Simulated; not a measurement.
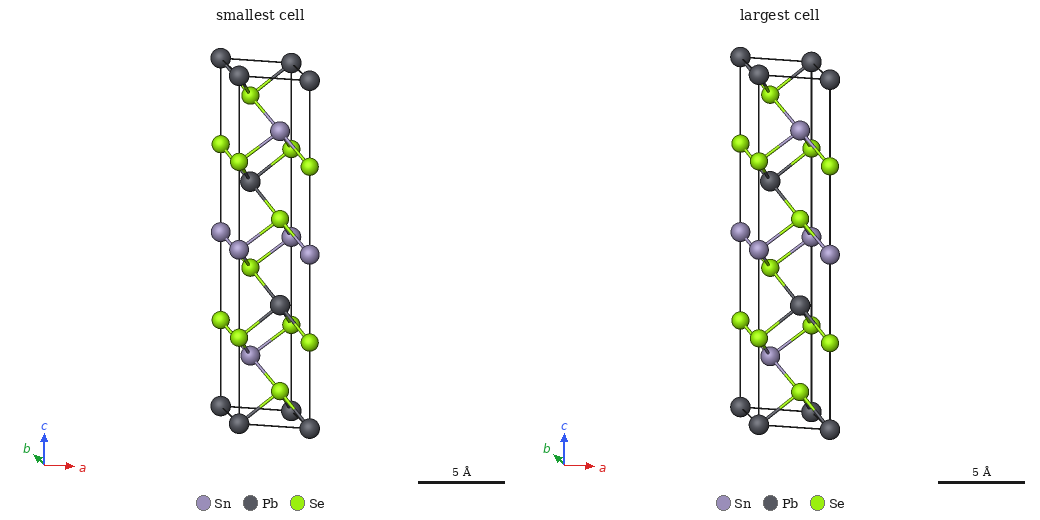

SnPbSe₂, α-NaFeO₂ type, space group R-3m (No. 166), relaxed (cell and atoms, zero pressure) with five choices of dispersion term on top of r2SCAN; the smallest and the largest of the relaxed conventional cells are drawn to one scale (sticks follow a distance rule). The start was a structure listed in the Materials Project. It needn't be the stable form of this composition.

Alike in all runs: unnamed code; functional r2SCAN; potentials built-in PAW; cutoff 500 eV; k mesh 7 × 7 × 7 on the run's cell of 4 atoms; occupations fermi-dirac, width 0.05 eV; no spin polarisation; no spin-orbit coupling.

| level | volume (Å³/atom) | a (Å) | c (Å) | gap (eV) |
| --- | --- | --- | --- | --- |
| rVV10 | ? | ? | ? | ? |
| none | 28.37 | 4.312 | 21.142 | 0.12 |
| D3(BJ)-ATM | 27.96 | 4.291 | 21.039 | 0.06 |
| D4 | 28.01 | 4.294 | 21.052 | 0.07 |
| D3(BJ) | 27.86 | 4.286 | 21.014 | 0.04 |

What does rVV10 give?

Volume 27.88 Å³/atom; a 4.287 Å; c 21.019 Å; gap 0.01 eV. That is between D3(BJ) and D3(BJ)-ATM in volume.

Order the levels by the relaxed volume, smallest first.

D3(BJ) (27.86 Å³/atom), rVV10 (27.88 Å³/atom), D3(BJ)-ATM (27.96 Å³/atom), D4 (28.01 Å³/atom), none (28.37 Å³/atom). Rows within a few tenths of a per cent can't be told apart.

Gaps are the least found on the k-mesh, which misses some points of high symmetry; where the band edges lie there, the true gap is smaller, at times by an eV.

Caveat: the plane-wave basis is chosen anew once the cell has moved, so the energies of steps on either side of that aren't comparable; the potentials were made with another functional, which shifts all volumes alike; spin-orbit coupling is left out, which shifts the gaps of compounds of heavy elements; semilocal functionals give gaps below the measured ones; gaps of a few tenths of an eV or less are fragile: at this level of theory the bands may already be inverted off the mesh, while measured gaps, where the compound is known, are often wider than semilocal functionals give.

Run times: 5 timed runs behind this (inputs of 4 atoms) took 54 to 81 s of wall time each (median 60 s), on 2 threads of Arm Neoverse V2. Of these: r2SCAN cell relaxation, 54 s; r2SCAN+D4 cell relaxation, 60 s; r2SCAN+D3(BJ) cell relaxation, 66 s. Launch command: `dft run input.yaml --threads 2 --pin off --max-ram 5632MiB --backend cpu --events-out ev --progress --plain --runs-dir out`. The times give a sense of scale, and aren't a controlled comparison. The hosts were shared, so the times are rough. The program was a development build.
